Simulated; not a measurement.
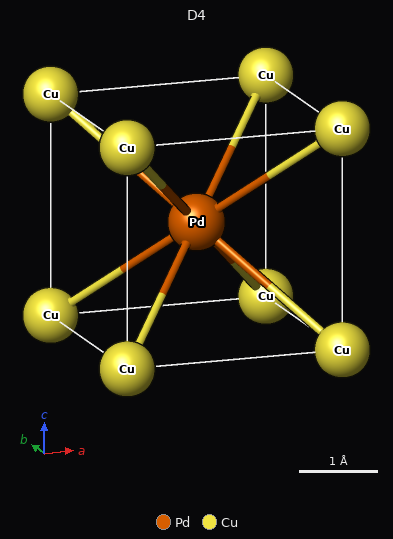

Solid CuPd (set up in Pm-3m), relaxed (cell and atoms) with several dispersion corrections. The picture shows the result with D4. The picture is a ball-and-stick view of the cell of the calculation, seen slightly off an axis.

Computed with an electronic-structure code: PBEsol, built-in PAW. Set-up: plane-wave cutoff 420 eV; k-point mesh 9 × 9 × 9; occupations fermi-dirac; smearing width 0.05 eV; no spin polarisation; cell and atoms relaxed; force threshold 0.01 eV/Å.

| dispersion correction | volume (Å³/atom) | a (Å) |
| --- | --- | --- |
| D3(BJ)-ATM | ? | ? |
| D4 | 12.762 | 2.944 |
| D3(BJ) | 12.502 | 2.924 |
| none | 12.990 | 2.962 |

Q: Estimate the missing row from the others, and compare with the calculation.

A: With D3(BJ)-ATM the volume falls between D3(BJ) (12.502) and D4 (12.762). The calculation gives 12.659 Å³/atom (a = 2.936 Å). In order of volume: D3(BJ) < D3(BJ)-ATM < D4 < none; the spread is 3.9 %.

Cost: 4 timed runs behind this (inputs of 2 atoms) needed 1.6 to 2.8 s of wall time each, on 2 threads of Intel Xeon 6975P-C (Granite Rapids). The hosts were shared with other jobs. The program was a development build.
